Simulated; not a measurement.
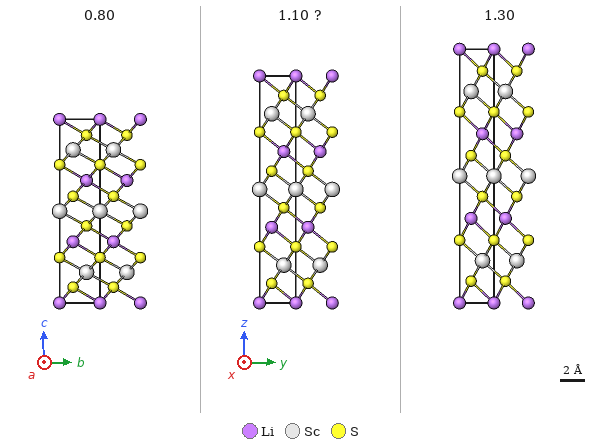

Energy scan for crystalline LiScS2 (R-3m), in which the ratio of the cell's length along z to its lengths across, counted as 1 for the reference, is changed at fixed volume (a c/a path), with the atoms kept at their fractional coordinates. x, y and z are the Cartesian axes of the input. A ball-and-stick model of the conventional cell (3 times the calculation's cell), repeated 2 × 2 × 1 with one cell outlined, seen along the a axis. Lengths and directions refer to the drawn axes.

Level of theory: DFT PBE, scalar-relativistic, plane waves, PAW. (plane-wave cutoff 420 eV; k-point mesh 9 × 9 × 9; occupations gaussian; smearing width 0.05 eV; no spin polarisation). Energies (free energies at the smearing named) are counted from the cell as listed in its source, which wasn't relaxed.

```tsv
axial ratio over its reference value	energy change (meV/atom)
0.80	132.1
0.85	75.7
0.92	22.3
0.96	6.0
1.00	0.0
1.05	6.8
1.10	?
1.20	117.0
1.30	259.5
```

> Fill in the missing row.

A straight line between the two neighbours gives 43.5 meV/atom. A cubic through the four nearest rows (1.00, 1.05, 1.20, 1.30) gives, with Lagrange weights, (−0.3333)(0.0) + (1.0667)(6.8) + (0.3333)(117.0) + (−0.0667)(259.5) = 28.9 meV/atom. The calculation gives 29.0 meV/atom, so the cubic is 0.1 meV/atom too low and the straight line 14.5 meV/atom too high, as the curve bends upwards here.

The whole profile:

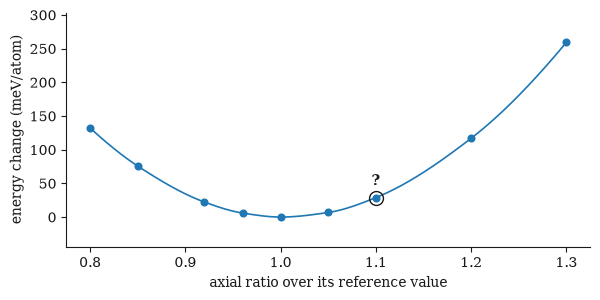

Timing: 9 of the runs behind this (PBE single point; inputs of 4 atoms) took 4.2 to 7.2 s of wall time each (median 5.7 s), on one thread (processor not recorded). Launch command: `dft run input.yaml --threads 1 --pin off --max-ram 1228MiB --backend cpu --events-out ev --progress --plain --runs-dir out`. The program was a development build.
